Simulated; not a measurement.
Consider this structure.

```cif
data_structure
_symmetry_space_group_name_H-M 'P 1'
_symmetry_Int_Tables_number 1
_cell_length_a 4.2538
_cell_length_b 4.2538
_cell_length_c 4.2538
_cell_angle_alpha 90.000
_cell_angle_beta 90.000
_cell_angle_gamma 90.000
_cell_volume 76.97
loop_
_atom_site_label
_atom_site_type_symbol
_atom_site_fract_x
_atom_site_fract_y
_atom_site_fract_z
_atom_site_occupancy
Mg1 Mg 0.51551 0.51042 0.98430 1
Mg2 Mg 0.51693 0.99278 0.53638 1
Mg3 Mg 0.96966 0.49063 0.46094 1
O1 O 0.00998 0.52038 0.00725 1
O2 O 0.46879 0.53219 0.51387 1
Mg4 Mg 0.99790 0.00617 0.01838 1
O3 O 0.54336 0.00282 0.01278 1
O4 O 0.98873 0.00106 0.51756 1
```

Interpret the file: composition, symmetry and coordination.

Its composition is MgO. No point symmetry survives, so the space group is P1. It is a distorted form of a face-centred cubic structure, space group Fm-3m (No. 225) within 0.60 Å: rock salt (NaCl type). Counting shared atoms by their share gives 4 Mg, 4 O, or 8 atoms. Each Mg atom is coordinated by six O in a distorted octahedral arrangement at 1.93 to 2.33 Å. The neighbours of O are six Mg in a distorted octahedral arrangement at 1.93 to 2.33 Å. The bonds build a three-dimensional framework.

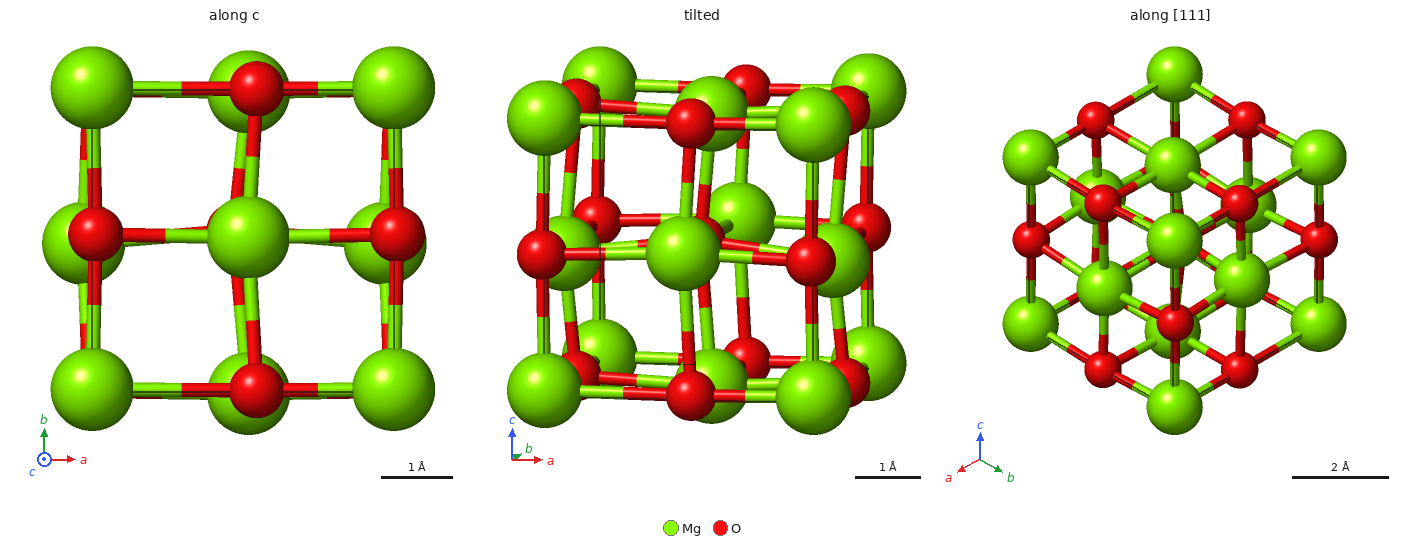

The figure gives a ball-and-stick picture of the atoms, viewed along the c axis, slightly off an axis and along [111]. The edges of the unit cell are marked.

The structure comes from a measured structure from the Crystallography Open Database. The cell was then strained or its atoms displaced on purpose. An electronic-structure calculation with the program was run on it.

At this level of theory the run's own cell isn't at rest (compressed, at 4 GPa and force components up to 1.8 eV/Å), so its distances can differ from those at equilibrium, the more so the softer the solid.

The PBE single point behind this (8 atoms in its input) took 12 s of wall time on 2 threads of virtual AMD Turin (Zen 5), with a peak memory of 0.53 GiB. The command was `dft run input.yaml --threads 2 --pin off --max-ram 5120MiB --backend cpu --events-out ev --progress --plain --runs-dir out`. The host was shared with other jobs. The program was a development build.
